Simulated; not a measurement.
Geometry relaxation of Ti2O3 (part 2 of 2)

The same run, continued: Ti2O3 (10 atoms in the cell); DFT, PBEsol, plane waves, PAW, no spin polarisation; cutoff 420 eV, 12×12×12 k-mesh, Gaussian smearing of 0.1 eV. The structure derives from an entry of the Crystallography Open Database. Some settings of this run were made unusual or wrong on purpose.

Geometry of the input (Å; fractional positions):
```
2.4469  1.4127  4.4791
-2.4469  1.4127  4.4791
0.0000  -2.8255  4.4791
Ti 0.8456  0.8456  0.8456
Ti 0.6544  0.6544  0.6544
Ti 0.1544  0.1544  0.1544
Ti 0.3456  0.3456  0.3456
O  0.0636  0.4364  0.7500
O  0.7500  0.0636  0.4364
O  0.4364  0.7500  0.0636
O  0.9364  0.5636  0.2500
O  0.2500  0.9364  0.5636
O  0.5636  0.2500  0.9364
```

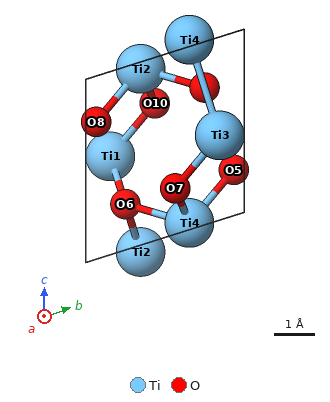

The geometry at step 3 of the log (ball-and-stick view of the reduced cell, along the a axis; atoms are numbered from 1 in the order of the input).

**Output, continued**
```
SCF iter   1: F=—  HF=-13274.749271 eV  |F-HF|=—  |Δ(HF+E_count)|=         —  Δρ=1.03e-4  dr2=3.11e-7  ethr=1.12e-8  ⟨swp⟩=5.3  Hψ=66969  notcnv=0
SCF iter   2: F=—  HF=-13274.749302 eV  |F-HF|=—  |Δ(HF+E_count)|=   3.19e-5  Δρ=1.22e-5  dr2=8.93e-8  ethr=3.71e-10  ⟨swp⟩=2.0  Hψ=14676  notcnv=0
SCF iter   3: F=—  HF=-13274.749302 eV  |F-HF|=—  |Δ(HF+E_count)|=   1.84e-8  Δρ=7.38e-6  dr2=3.45e-8  ethr=1.06e-10  ⟨swp⟩=2.0  Hψ=14689  notcnv=0
SCF iter   4: F=—  HF=-13274.749302 eV  |F-HF|=—  |Δ(HF+E_count)|=   3.49e-9  Δρ=3.21e-6  dr2=6.40e-9  ethr=4.10e-11  ⟨swp⟩=2.0  Hψ=11935  notcnv=0
SCF iter   5: F=—  HF=-13274.749302 eV  |F-HF|=—  |Δ(HF+E_count)|=   1.06e-9  Δρ=6.01e-7  dr2=2.32e-10  ethr=7.62e-12  ⟨swp⟩=2.0  Hψ=14339  notcnv=0
SCF iter   6: F=—  HF=-13274.749302 eV  |F-HF|=—  |Δ(HF+E_count)|=  3.46e-11  Δρ=4.90e-8  dr2=1.43e-12  ethr=2.77e-13 (applied; sched 1.00e-12)  ⟨swp⟩=2.0  Hψ=14722  notcnv=0
SCF iter   7: F=—  HF=-13274.749302 eV  |F-HF|=—  |Δ(HF+E_count)|=  1.82e-12  Δρ=6.31e-9  dr2=2.42e-14  ethr=1.70e-15 (applied; sched 1.00e-12)  ⟨swp⟩=2.3  Hψ=15045  notcnv=0
SCF iter   8: F=—  HF=-13274.749302 eV  |F-HF|=—  |Δ(HF+E_count)|=    0.00e0  Δρ=6.22e-10  dr2=2.44e-16  ethr=2.88e-17 (applied; sched 1.00e-12)  ⟨swp⟩=2.1  Hψ=15926  notcnv=0
SCF iter   9: F=-13274.749302 eV  HF=-13274.749302 eV  |F-HF|=0.00e0  |Δ(HF+E_count)|=    0.00e0  Δρ=1.13e-10  dr2=5.74e-18  ethr=1.00e-12  ⟨swp⟩=2.1  Hψ=18531  notcnv=0
SCF 5 converged in 9 iterations: F = -13274.749302 eV  dr2 = 5.74e-18
relax step   5: F+E_penalty+E_count = -13274.74930243 eV  Δ(F+E_penalty+E_count) = -1.124e-3 eV  max|allowed force component| = 4.160e-3 eV/Å  Δτ_max = 0.0000 Å  P = +25.023 GPa  Ω = 93.120 Å³  stress off target by 2.37e-2 GPa  SCF on the basis re-selected at this cell (its energy is not comparable with the rows above)  (9 SCF iters)
```

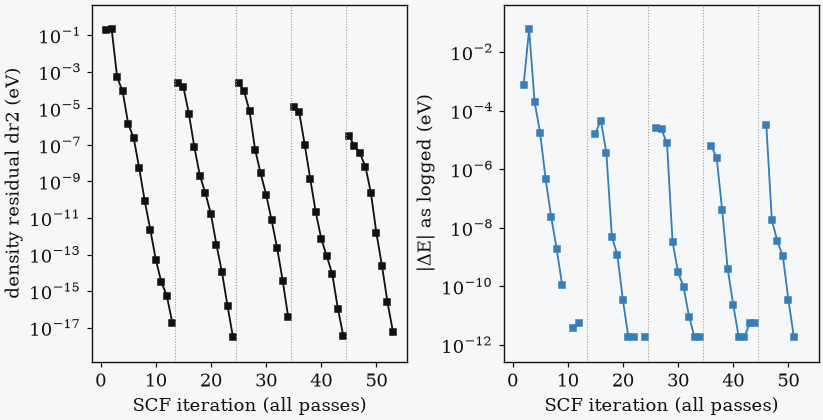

Convergence of the self-consistent field: density residual dr2 and size of the energy change against the SCF iteration. The dotted lines part the SCF passes of the relaxation: geometry steps, rejected trials and re-solves on a re-selected basis. The 5 passes take 9 to 13 iterations each, 53 in all.

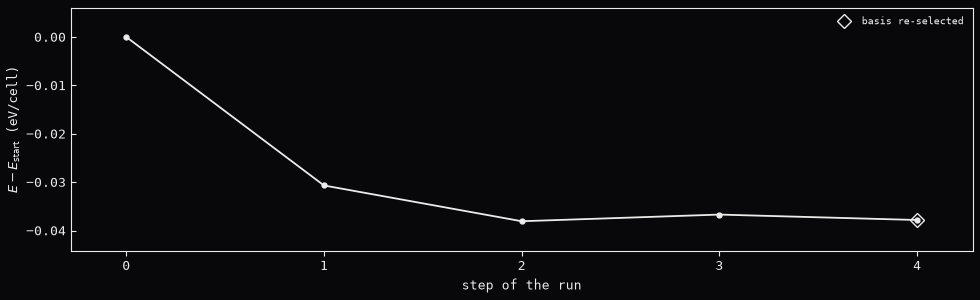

Progress of the relaxation, step by step (the first geometry is step 0 here and step 1 in the log). The energy falls by 36.7 meV per cell of the calculation in 3 geometry steps. Largest force component: 0.12 eV/Å at the start, 0.0042 eV/Å at the end. The pressure goes from 26.07 to 25.02 GPa. The largest moves relative to the cell, 0.007 Å, are those of O5, O6, O7, O8, O9 and O10. By element the largest moves are O 0.007 Å, Ti 0.002 Å. The volume changes by +0.2 %, with a = b 4.894 → 4.903 Å (+0.2 %), c 13.437 → 13.417 Å (−0.2 %). Among the contacts that change: Ti1–O5 2.001 → 2.009 Å. The space group stays R-3c (No. 167). A last SCF at the same geometry on a re-selected plane-wave basis shifts the energy by −1.1 meV per cell of the calculation. (Atoms are counted from 1 in the order of the input.)

```
basis re-selected at this cell: Δ(F+E_penalty+E_count) = -1.124e-3 eV, ΔP = +0.021 GPa vs the last step (what re-selecting the basis moved, of the pressure what is left beyond the Pulay correction that the steps carried, after the strain that the cell walked since its last selection, with what the two solves' SCF thresholds leave and, on support functions, any second-order correction that the steps lacked; it is no measure of the basis error at this ecutwfc). This SCF's stress stands 2.37e-2 GPa from its target on what of the cell is left free (relax.cell.stress_tol is 8.00e-2 GPa) and its largest allowed force component is 4.16e-3 eV/Å (relax.f_tol is 8.00e-3 eV/Å): within both
SCF converged after 9 iterations
Free energy (F): -13274.749302 eV
Harris-Foulkes:  -13274.749302 eV  (|F-HF|=0.00e0)
Internal energy: -13274.731042 eV  (E = F + TS)
E sigma→0 (E₀):  -13274.740172 eV
Entropy (-TS):   -0.018261 eV (-1.826 meV/atom)
Fermi energy:    15.431228 eV
--- Per-component energies (eV) ---
  E_band       = -484.811709
  E_kinetic    = 2174.371954
  E_local      = -4841.419296  (includes V_loc(G=0)·N_el)
  E_nonlocal   = 322.020028
  E_hartree    = 1910.306248
  E_xc         = -835.906777
  E_vxc        = -1063.324664  (∫ρ·V_xc dr)
  E_paw        = -5005.872604  (= ΣΔE_a)
  E_vpaw       = -897.087752  (= ΣTr[D̂ρ^β])
  E_aug_tail   = 0.015526  (compensation charges beyond the density's cutoff)
  E_ewald      = -6999.015385
  E_core_change = 0.769265  (= ΣΔE_core)
  E_smearing   = -0.018261  (= −TS)
  E_closure    = 0.000000  (closes the sum)
  Σ components = -13274.749302   (vs F -13274.749302, Δ=0.00e0)
--- Forces (eV/Å), atoms counted from 1 ---
  atom   1  Ti     0.00000000     0.00000000     0.00416021
  atom   2  Ti     0.00000000    -0.00000000    -0.00416021
  atom   3  Ti    -0.00000000    -0.00000000    -0.00416021
  atom   4  Ti    -0.00000000     0.00000000     0.00416021
  atom   5  O      0.00031991     0.00000000    -0.00000000
  atom   6  O     -0.00015996     0.00027705     0.00000000
  atom   7  O     -0.00015996    -0.00027705     0.00000000
  atom   8  O     -0.00031991    -0.00000000     0.00000000
  atom   9  O      0.00015996    -0.00027705     0.00000000
  atom  10  O      0.00015996     0.00027705    -0.00000000
  max |Σ_I F_I| component: 4.01e-18 eV/Å
--- Stress (GPa, compression-positive) ---
       25.023705       0.000000      -0.000000
        0.000000      25.023705      -0.000000
       -0.000000      -0.000000      25.022416
  P = ⅓ Tr σ = 25.0233 GPa (250.233 kbar)
--- Band table (eV; the first three rows and the last of 189) ---
  k-point 0: bands = ["-42.6088", "-42.4959", "-42.4893", "-42.4050", "-19.4337", "-19.4114", "-19.4114", "-19.2256", "-19.2256", "-19.1152", "-18.9442", "-18.9442", "-18.8891", "-18.8891", "-18.5690", "-18.5296", "-6.4281", "-5.1548", "-5.1548", "-4.4591", "-4.4591", "-4.3162", "6.2831", "6.8928", "6.8928", "7.6240", "7.6240", "7.7870", "8.1101", "8.1101", "8.4078", "8.4078", "8.9857", "9.0489", "10.0729", "10.2498", "10.2498", "10.9755", "10.9755", "11.0412", "14.4031", "15.3551", "15.3551", "15.9156", "15.9156", "15.9835", "15.9835", "16.0134", "17.0236", "17.0236", "17.5799", "18.0109"]
  k-point 1: bands = ["-42.6068", "-42.4985", "-42.4872", "-42.4066", "-19.4435", "-19.4100", "-19.3944", "-19.2334", "-19.2196", "-19.1196", "-18.9408", "-18.9393", "-18.9022", "-18.8864", "-18.5700", "-18.5307", "-6.3876", "-5.1498", "-5.1474", "-4.4857", "-4.4746", "-4.3339", "6.3230", "6.9011", "6.9321", "7.5549", "7.6117", "7.7335", "8.1097", "8.2535", "8.3599", "8.3753", "8.9992", "9.1878", "9.9701", "10.2340", "10.2974", "10.8480", "10.9386", "11.0040", "14.4265", "15.2828", "15.3932", "15.8828", "15.9439", "16.0007", "16.0361", "16.0946", "16.9876", "17.0020", "17.5678", "18.0014"]
  k-point 2: bands = ["-42.6008", "-42.5044", "-42.4828", "-42.4113", "-19.4488", "-19.4063", "-19.3665", "-19.2541", "-19.2038", "-19.1308", "-18.9394", "-18.9330", "-18.9253", "-18.8796", "-18.5725", "-18.5342", "-6.2700", "-5.1342", "-5.1247", "-4.5586", "-4.5193", "-4.3913", "6.4333", "6.9282", "7.0389", "7.4214", "7.5583", "7.7182", "8.1257", "8.2671", "8.3121", "8.5376", "9.0021", "9.4505", "9.7716", "10.2167", "10.3423", "10.5196", "10.8209", "10.9087", "14.4817", "15.1229", "15.4923", "15.8347", "16.0204", "16.0447", "16.1693", "16.2675", "16.8980", "16.9576", "17.5316", "17.9634"]
  k-point 188: bands = ["-42.5626", "-42.5626", "-42.4372", "-42.4372", "-19.3446", "-19.3446", "-19.3446", "-19.3446", "-19.2187", "-19.2187", "-18.8900", "-18.8900", "-18.8900", "-18.8900", "-18.6175", "-18.6175", "-5.4303", "-5.4303", "-4.8155", "-4.8155", "-4.8155", "-4.8155", "7.4146", "7.4146", "7.4146", "7.4146", "7.5551", "7.5551", "8.2430", "8.2430", "8.2430", "8.2430", "8.5777", "8.5777", "10.1790", "10.1790", "10.2338", "10.2338", "10.2338", "10.2338", "16.0009", "16.0009", "16.0009", "16.0009", "16.0211", "16.0211", "16.4178", "16.4178", "16.4178", "16.4178", "16.9180", "16.9180"]
--- Relaxed structure (4 steps of the walk, 4 accepted, 1 SCFs on fresh bases) ---
  F+E_penalty+E_count = -13274.74930243 eV   max|allowed force component| = 4.160e-3 eV/Å   (the final SCF, on the basis selected at the relaxed cell)
  cell:  # Å, volume = 93.1198 Å³
    - [2.4516910700697245, 1.415484499274557, 4.472188206173503]
    - [-2.4516910700697245, 1.415484499274557, 4.472188206173503]
    - [2.303668305508897e-19, -2.830968998549114, 4.472188206173503]
  atoms:
    - { symbol: Ti, position: [0.8457598786816365, 0.8457598786816365, 0.8457598786816365] }
    - { symbol: Ti, position: [0.6542401213183633, 0.6542401213183633, 0.6542401213183633] }
    - { symbol: Ti, position: [0.15424012131836326, 0.15424012131836326, 0.15424012131836326] }
    - { symbol: Ti, position: [0.3457598786816366, 0.3457598786816366, 0.3457598786816366] }
    - { symbol: O, position: [0.06502295389185109, 0.43497704610814886, 0.75] }
    - { symbol: O, position: [0.75, 0.06502295389185114, 0.4349770461081489] }
    - { symbol: O, position: [0.4349770461081489, 0.75, 0.06502295389185109] }
    - { symbol: O, position: [0.9349770461081488, 0.565022953891851, 0.24999999999999994] }
    - { symbol: O, position: [0.24999999999999983, 0.9349770461081488, 0.5650229538918511] }
    - { symbol: O, position: [0.565022953891851, 0.2499999999999999, 0.9349770461081488] }
```

**Trajectory as extended XYZ (Å, eV, eV/Å), 5 frames, from step=1 to step=5**
```
10
Lattice="2.4469 1.4127 4.4791 -2.4469 1.4127 4.4791 0.0000 -2.8255 4.4791" Properties=species:S:1:pos:R:3:forces:R:3 step=1 energy=-13274.71147 pressure_GPa=26.07
Ti    0.0000    0.0000   11.3628    0.0000   0.0000   0.1077
Ti    0.0000    0.0000    8.7931    0.0000   0.0000  -0.1077
Ti    0.0000    0.0000    2.0745    0.0000   0.0000  -0.1077
Ti    0.0000    0.0000    4.6442    0.0000   0.0000   0.1077
O    -0.9123   -1.4127    5.5989    0.1195   0.0000   0.0000
O     1.6796   -0.0837    5.5989   -0.0597   0.1035   0.0000
O    -0.7673    1.4965    5.5989   -0.0597  -0.1035   0.0000
O     0.9123    1.4127    7.8384   -0.1195   0.0000   0.0000
O    -1.6796    0.0837    7.8384    0.0597  -0.1035   0.0000
O     0.7673   -1.4965    7.8384    0.0597   0.1035   0.0000
10
Lattice="2.4504 1.4147 4.4755 -2.4504 1.4147 4.4755 0.0000 -2.8294 4.4755" Properties=species:S:1:pos:R:3:forces:R:3 step=2 energy=-13274.74216 pressure_GPa=25.27
Ti    0.0000    0.0000   11.3544    0.0000   0.0000   0.0760
Ti    0.0000    0.0000    8.7855    0.0000   0.0000  -0.0760
Ti    0.0000    0.0000    2.0722    0.0000   0.0000  -0.0760
Ti    0.0000    0.0000    4.6411    0.0000   0.0000   0.0760
O    -0.9111   -1.4147    5.5944    0.0766   0.0000   0.0000
O     1.6807   -0.0817    5.5944   -0.0383   0.0663   0.0000
O    -0.7696    1.4964    5.5944   -0.0383  -0.0663   0.0000
O     0.9111    1.4147    7.8322   -0.0766   0.0000   0.0000
O    -1.6807    0.0817    7.8322    0.0383  -0.0663   0.0000
O     0.7696   -1.4964    7.8322    0.0383   0.0663   0.0000
10
Lattice="2.4521 1.4157 4.4710 -2.4521 1.4157 4.4710 0.0000 -2.8315 4.4710" Properties=species:S:1:pos:R:3:forces:R:3 step=3 energy=-13274.74956 pressure_GPa=24.98
Ti    0.0000    0.0000   11.3440    0.0000   0.0000   0.0173
Ti    0.0000    0.0000    8.7756    0.0000   0.0000  -0.0173
Ti    0.0000    0.0000    2.0691    0.0000   0.0000  -0.0173
Ti    0.0000    0.0000    4.6375    0.0000   0.0000   0.0173
O    -0.9077   -1.4157    5.5888    0.0103   0.0000   0.0000
O     1.6799   -0.0782    5.5888   -0.0051   0.0089   0.0000
O    -0.7722    1.4940    5.5888   -0.0051  -0.0089   0.0000
O     0.9077    1.4157    7.8243   -0.0103   0.0000   0.0000
O    -1.6799    0.0782    7.8243    0.0051  -0.0089   0.0000
O     0.7722   -1.4940    7.8243    0.0051   0.0089   0.0000
10
Lattice="2.4517 1.4155 4.4722 -2.4517 1.4155 4.4722 0.0000 -2.8310 4.4722" Properties=species:S:1:pos:R:3:forces:R:3 step=4 energy=-13274.74818 pressure_GPa=25.00
Ti    0.0000    0.0000   11.3472    0.0000   0.0000   0.0042
Ti    0.0000    0.0000    8.7777    0.0000   0.0000  -0.0042
Ti    0.0000    0.0000    2.0694    0.0000   0.0000  -0.0042
Ti    0.0000    0.0000    4.6389    0.0000   0.0000   0.0042
O    -0.9070   -1.4155    5.5902    0.0004   0.0000   0.0000
O     1.6794   -0.0778    5.5902   -0.0002   0.0003   0.0000
O    -0.7723    1.4932    5.5902   -0.0002  -0.0003   0.0000
O     0.9070    1.4155    7.8263   -0.0004   0.0000   0.0000
O    -1.6794    0.0778    7.8263    0.0002  -0.0003   0.0000
O     0.7723   -1.4932    7.8263    0.0002   0.0003   0.0000
10
Lattice="2.4517 1.4155 4.4722 -2.4517 1.4155 4.4722 0.0000 -2.8310 4.4722" Properties=species:S:1:pos:R:3:forces:R:3 step=5 energy=-13274.74930 pressure_GPa=25.02
Ti    0.0000    0.0000   11.3472    0.0000   0.0000   0.0042
Ti    0.0000    0.0000    8.7777    0.0000   0.0000  -0.0042
Ti    0.0000    0.0000    2.0694    0.0000   0.0000  -0.0042
Ti    0.0000    0.0000    4.6389    0.0000   0.0000   0.0042
O    -0.9070   -1.4155    5.5902    0.0003   0.0000   0.0000
O     1.6794   -0.0778    5.5902   -0.0002   0.0003   0.0000
O    -0.7723    1.4932    5.5902   -0.0002  -0.0003   0.0000
O     0.9070    1.4155    7.8263   -0.0003   0.0000   0.0000
O    -1.6794    0.0778    7.8263    0.0002  -0.0003   0.0000
O     0.7723   -1.4932    7.8263    0.0002   0.0003   0.0000
```

Run time: the run behind this (10 atoms in its input) took 3.3 min on 2 threads of Intel Xeon Platinum 8488C (Sapphire Rapids), with a peak memory of 0.95 GiB. Command: `dft run input.yaml --threads 2 --pin off --max-ram 5120MiB --backend cpu --events-out ev --progress --plain --runs-dir out`. The host was shared, and the program was a development build.
